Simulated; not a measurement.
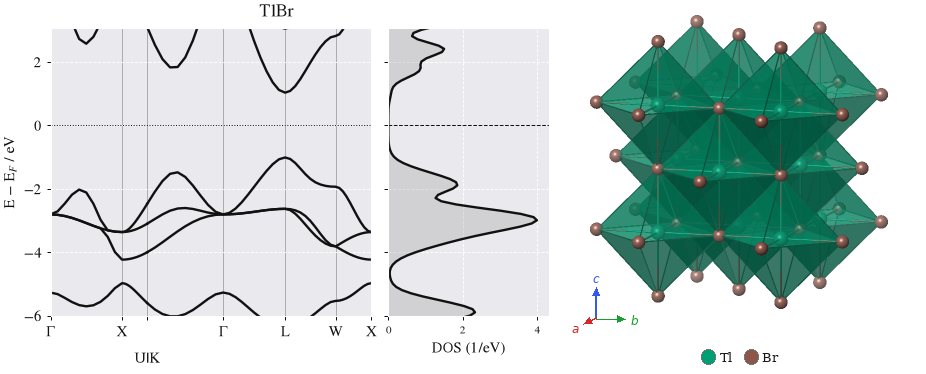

Band structure and density of states, beside the structure. Energies are counted from the Fermi level. The DOS curve is built from the levels of the k mesh with Gaussians 0.55 eV wide, which also blur the band edges; ripples of that width can come from the mesh.

Structure: rocksalt TlBr, space group Fm-3m, 2 atoms in the primitive cell, relaxed with r2SCAN+rVV10; cubic a = 6.603 Å.

Method: PBE, built-in PAW set, no spin polarisation, no spin-orbit coupling, 6×6×6 k mesh, 420 eV cutoff, Fermi-Dirac smearing of 0.02 eV.

**What does the band structure say about the gap?**

A semiconductor. The gap along this path is 2.04 eV and direct: both edges lie at L.

**How many bands meet at the valence-band top?**

The top valence level at L is a single band, not degenerate (spin aside).

Spin-orbit coupling is left out, which matters for Tl and Br. The usual form of TlBr is CsCl-type.

Cost: the PBE band structure behind this (2 atoms in its input) took 2.8 s of wall time on 2 threads of Arm Neoverse N1, with a peak memory of 0.35 GiB. The host was shared with other jobs. The program was a development build.
